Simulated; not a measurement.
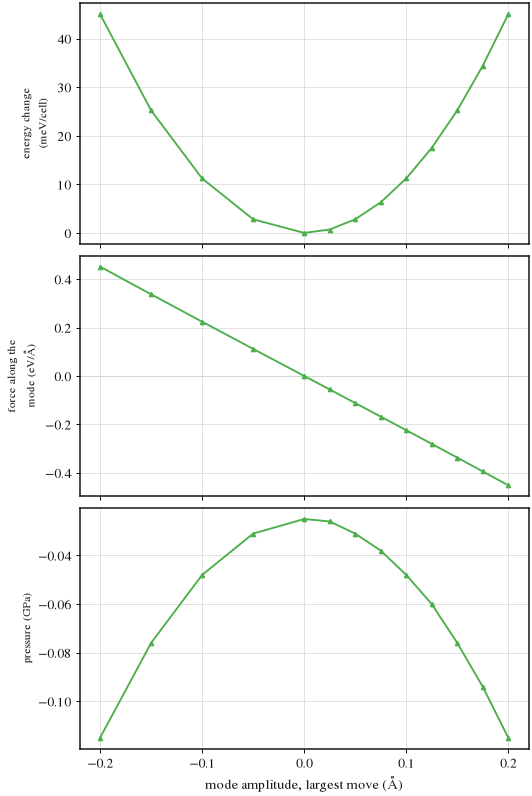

The picture above shows the energy change, force along the mode and pressure against mode amplitude for ZnS, space group P6_3mc (No. 186).

Starting cell:
```xyz
8
Lattice="3.8067 0.0000 0.0000 -1.9034 3.2967 0.0000 0.0000 0.0000 12.4915" Properties=species:S:1:pos:R:3 pbc="T T T"
Zn    0.0000    2.1978    0.0337
Zn    0.0000    2.1978    6.2794
Zn    1.9034    1.0989    3.1565
Zn    1.9034    1.0989    9.4023
S     0.0000    2.1978    2.3710
S     0.0000    2.1978    8.6167
S     1.9034    1.0989    5.4938
S     1.9034    1.0989   11.7396
```

Displacement pattern for amplitude 1 (x, y, z for each atom, in the order of the cell):
| atom | x | y | z |
| --- | --- | --- | --- |
| Zn1 | −0.71 | −0.71 | 0.00 |
| Zn2 | 0.71 | 0.71 | 0.00 |
| Zn3 | 0.00 | 0.00 | 0.00 |
| Zn4 | 0.00 | 0.00 | 0.00 |
| S5 | −0.03 | −0.03 | 0.00 |
| S6 | 0.03 | 0.03 | 0.00 |
| S7 | 0.64 | 0.64 | 0.00 |
| S8 | −0.64 | −0.64 | 0.00 |

Calculation: a normal mode of the cell frozen into a crystal at growing amplitude, by plane-wave density functional theory with PAW datasets, free energies less that of the undisturbed cell, pressure positive in compression; scalar-relativistic. Level: r2SCAN, no spin polarisation.

wave cutoff 500 eV; k mesh 6×6×2; occupations Gaussian; smearing width 0.05 eV; k shift (0, 0, 0) (mesh steps); start relaxed.

The points at mode amplitude −0.15, −0.05, 0.1 and 0.2 follow from computed ones by symmetry.

**Is the starting structure at a minimum along this coordinate?**

Yes: the energy rises on both sides of the starting structure, which is therefore a minimum along this path.

**What does the force along the mode do across the range?**

It falls from 0.4519 eV/Å at mode amplitude −0.200 Å to −0.4519 eV/Å at 0.200 Å, and changes sign near 0.000 Å.

Cost: 9 of the runs behind this (r2SCAN single point; inputs of 8 atoms) took 13 to 32 s of wall time each (median 31 s), on 2 threads of Arm Neoverse V2. Launch command: `dft run input.yaml --threads 2 --pin off --max-ram 5120MiB --backend cpu --events-out ev --progress --plain --runs-dir out`. The hosts were shared with other jobs. The program was a development build.
